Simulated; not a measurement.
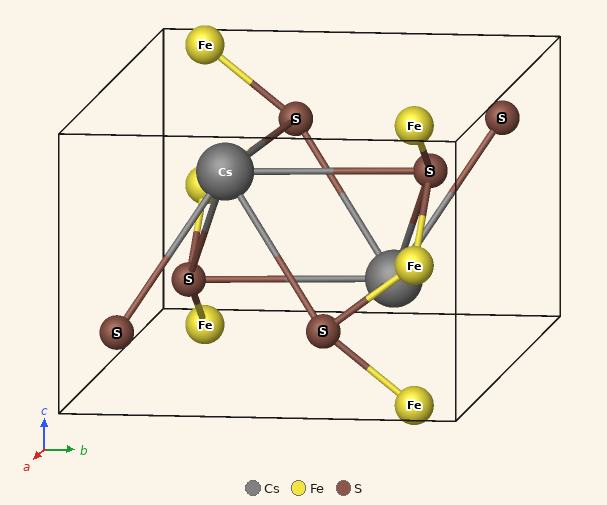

Crystal structure, ball-and-stick style, seen slightly off an axis. The parallelepiped is the simulation cell.

```cif
data_structure
_symmetry_space_group_name_H-M 'P 1'
_symmetry_Int_Tables_number 1
_cell_length_a 7.5442
_cell_length_b 7.5442
_cell_length_c 5.5171
_cell_angle_alpha 90.000
_cell_angle_beta 90.000
_cell_angle_gamma 101.169
_cell_volume 308.06
loop_
_atom_site_label
_atom_site_type_symbol
_atom_site_fract_x
_atom_site_fract_y
_atom_site_fract_z
_atom_site_occupancy
Cs1 Cs 0.66840 0.33160 0.75000 1
Cs2 Cs 0.33160 0.66840 0.25000 1
Fe1 Fe 0.85820 0.85820 0.00000 1
Fe2 Fe 0.14180 0.14180 0.50000 1
Fe3 Fe 0.14180 0.14180 0.00000 1
Fe4 Fe 0.85820 0.85820 0.50000 1
S1 S 0.11550 0.88450 0.75000 1
S2 S 0.88450 0.11550 0.25000 1
S3 S 0.62340 0.83700 0.75000 1
S4 S 0.37660 0.16300 0.25000 1
S5 S 0.83700 0.62340 0.25000 1
S6 S 0.16300 0.37660 0.75000 1
```

The calculation used DFT, PAW plane waves, PBEsol, with a kinetic-energy cutoff of 420 eV, k-grid 3×3×4, Fermi-Dirac smearing of 0.1 eV, collinear spins.

Question: Which magnetic order comes out?

Answer: In the lowest state found: antiferromagnetic (within this cell). Site moments: 2 Fe +2.6 μB and 2 Fe −2.6 μB. The net spin moment of the whole cell is 0.0 μB.

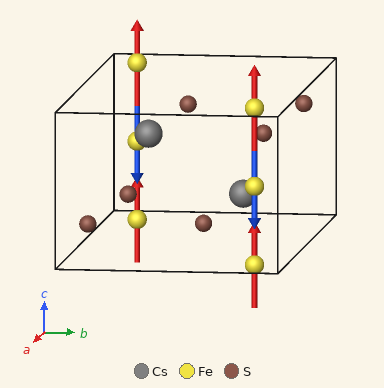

Arrows are the site magnetic moments above 0.25 μB (those induced on non-metal atoms are left out); longer means larger, and red and blue are up and down (without spin-orbit coupling the axis itself is arbitrary).

About the cell: it is a structure as deposited in the Crystallography Open Database, scaled to 101.9 % of the listed volume, and it is unrelaxed. The program was used for an electronic-structure calculation on it.

At this level of theory the cell isn't at rest (stretched, at -5 GPa and force components up to 1.4 eV/Å), so its distances can differ from those at equilibrium, the more so the softer the solid, and its magnetic state may change on relaxation.

Cost: the run behind this (12 atoms in its input) took 2.5 min of wall time on 2 threads of Arm Neoverse V1, with a peak memory of 1.9 GiB. Command: `dft run input.yaml --threads 2 --pin off --max-ram 5120MiB --backend cpu --events-out ev --progress --plain --runs-dir out`. The host was shared with other jobs. The program was a development build.
